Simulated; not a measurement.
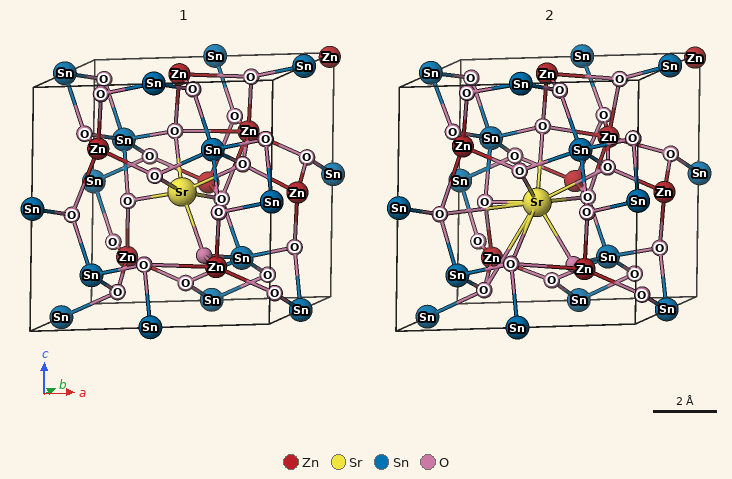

Two geometries of a defect cell of composition SrZn$_{8}$Sn$_{7}$O$_{24}$, drawn at one scale. One is the start of a relaxation, the other its converged end. The picture is a ball-and-stick view of the cell of the calculation (origin shifted), seen slightly off an axis.

Theory: DFT PBE, scalar-relativistic, plane waves, PAW. Set-up: plane-wave cutoff 420 eV; k-point mesh 2 × 2 × 2; occupations gaussian; smearing width 0.01 eV; mesh shifted by (0.5, 0.5, 0.5); no spin polarisation; atoms relaxed in a fixed cell; force threshold 0.025 eV/Å; at most 45 steps.

Question: Which geometry has the lower energy?

Answer: Structure 2 is the relaxed one. Case: Sr on a Sn site (c), charge +0, atoms relaxed at the host's cell. The Sr atom moves most: 0.53 Å along [−1 −1 −1]. Largest moves by element: Sr 0.53 Å, O 0.48 Å, Zn 0.28 Å, Sn 0.07 Å. The cell doesn't change. Among the contacts that change: O–Sr 3.836 → 3.301 Å, O–Sr 3.813 → 3.300 Å, O–Sr 2.097 → 2.602 Å, O–Sr 2.187 → 2.603 Å. Bond angles that change, for instance: O–Sr–O 167.0° → 142.6°, O–Sr–O 164.7° → 142.6°, O–Sr–O 161.8° → 142.6°. The energy falls by 3.117 eV per cell of the calculation in 5 accepted moves (6 points after the start). Largest force component: 3.6 eV/Å at the start, 0.016 eV/Å at the end. 1 step only repeated the SCF at the same geometry. The run took 3.5 min on 4 threads of Arm Neoverse V2, with other jobs on the host, peak memory 2.2 GiB.

Limits of the set-up: the periodic images lie only 7.8 Å apart, so the values are limited by the cell's size.
